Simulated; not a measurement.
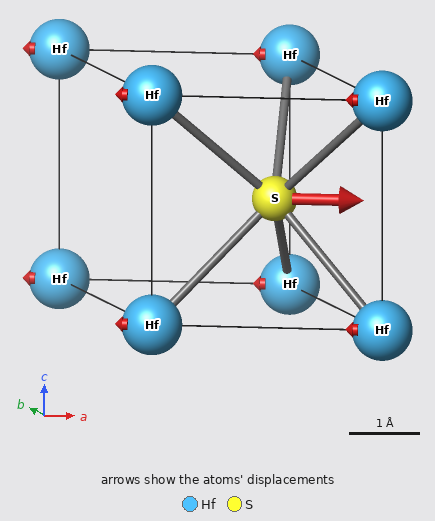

One vibrational mode of crystalline HfS at the zone centre. The red arrows are the displacements of the atoms (eigenvector over the root of the mass), of arbitrary overall length and sign. A ball-and-stick model of the cell of the calculation, seen slightly off an axis.

The calculation used an electronic-structure code, DFT PBEsol, scalar-relativistic, plane waves, PAW.

Input
```yaml
crystal:
  lattice:
    - [3.3586082946, 0.0, 0.0]
    - [-1.6793041473, 2.9086401044, 0.0]
    - [0.0, 0.0, 3.4073632312]
  atoms:
    - { symbol: Hf, position: [0.0, 0.0, 0.0] }
    - { symbol: S, position: [0.6666666667, 0.3333333333, 0.5] }
basis:
  ecutwfc: 420
kpoints:
  mp_grid: { grid: [12, 12, 12] }
hamiltonian:
  xc: pbesol
scf:
  occupations: { method: fermi_dirac, width: 0.15 }
output:
  eigenvalues: true
phonons:
  method: dfpt
  eigenvectors: true
```

Launched with:
```bash
dft run input.yaml --threads 1 --pin off --max-ram 3072MiB --backend cpu --events-out ev --progress --plain --runs-dir out
```

The frequencies depend somewhat on the k-mesh and the smearing.

Q: What mode is this, and where does it lie in the spectrum?

A: This is the E′ mode (doubly degenerate; one member of the set is drawn) at 322 cm⁻¹, the highest optical level, infrared- and Raman-active by symmetry. The S sublattice moves against the Hf sublattice, along a; the kinetic energy is shared as S 85 %, Hf 15 %. The crystal is a metal, so free carriers screen the infrared response.

Cost: a run of the PBEsol phonon calculation behind this took 72 s (wall time) on one thread of Arm Neoverse V2, with a peak memory of 0.87 GiB. The host was shared, so the time is rough. The program was a development build.
